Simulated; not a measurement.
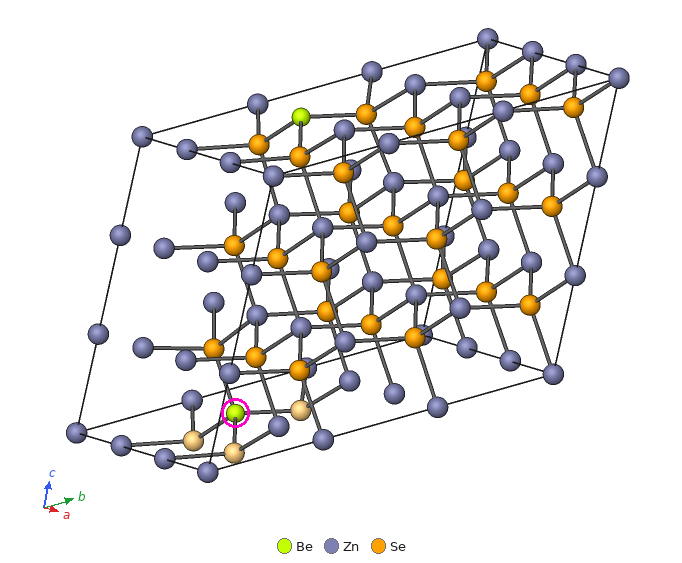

Ball-and-stick drawing of the structure, looking slightly off an axis. The frame is the simulation cell; atoms at its boundary are shown with their periodic copies. The neighbours of the ringed atom that lie outside the box are added in fainter colours.

Connected in the drawing: Be–Se up to 2.81 Å, Se–Zn up to 3.13 Å (cut-off distances).

The composition is BeZn26Se27.

What lies around Zn?

Four Se in a tetrahedral arrangement.

What element is marked by the ring, and how is it coordinated?

It is the only beryllium atom in the cell, bonded to four Se in a tetrahedral arrangement.

Does the bonding give isolated units, chains, sheets or a framework?

The bonds build a three-dimensional framework.

Origin of the cell: a structure listed in the Materials Project, repeated into a supercell with a point defect put in. The atoms were relaxed in a fixed cell with DFT PBE, scalar-relativistic, plane waves, PAW.

Time and hardware: the PBE relaxation behind this (54 atoms in its input) took 2.1 min on 8 threads of Arm Neoverse V1, with a peak memory of 7.4 GiB. The host was shared, so the time is rough. The program was a development build.
